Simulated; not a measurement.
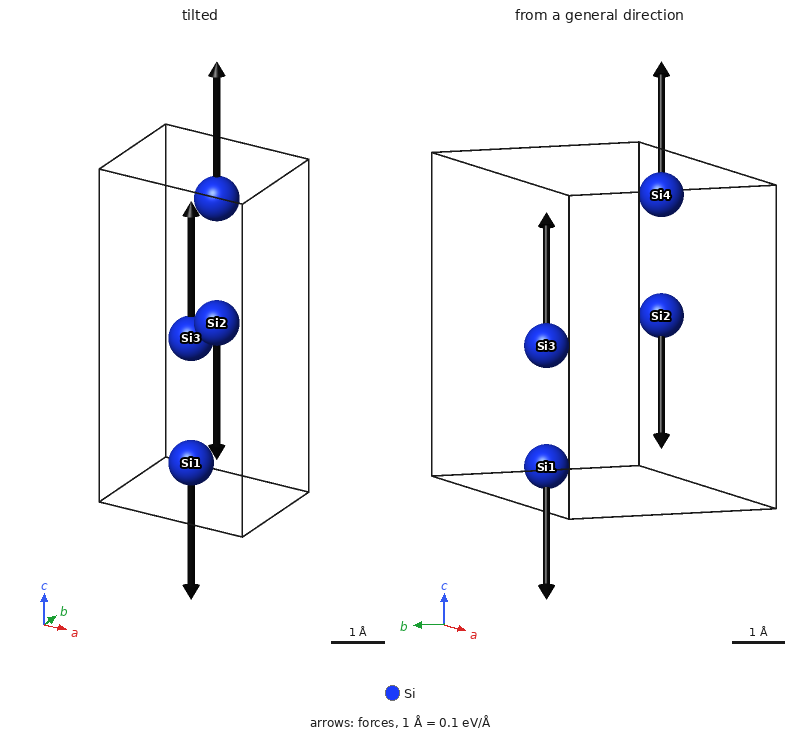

View slightly off an axis and from a general direction, drawn as a spheres-only model. The outline marks the simulation cell. The arrows are the computed forces on the atoms.

System: Si. Level of theory: DFT LDA, scalar-relativistic, plane waves, PAW. Settings were 420 eV cutoff, a 12×12×6 grid in reciprocal space, Gaussian smearing of 0.03 eV, no spin polarisation.

> Is the structure at a minimum of the energy?

No. The atoms still feel forces of up to about 0.23 eV/Å, far above a usual threshold of 0.01 to 0.03 eV/Å.

> Which atom is pushed hardest?

All Si atoms, about 0.23 eV/Å.

The initial geometry was a structure listed in the Materials Project. The cell was then strained or its atoms displaced on purpose. The program was used for an electronic-structure calculation on it.

Cost: the LDA single point behind this (4 atoms in its input) took 2.4 s of wall time on 2 threads of Arm Neoverse V1, with a peak memory of 0.35 GiB. The host was shared, and the program was a development build.
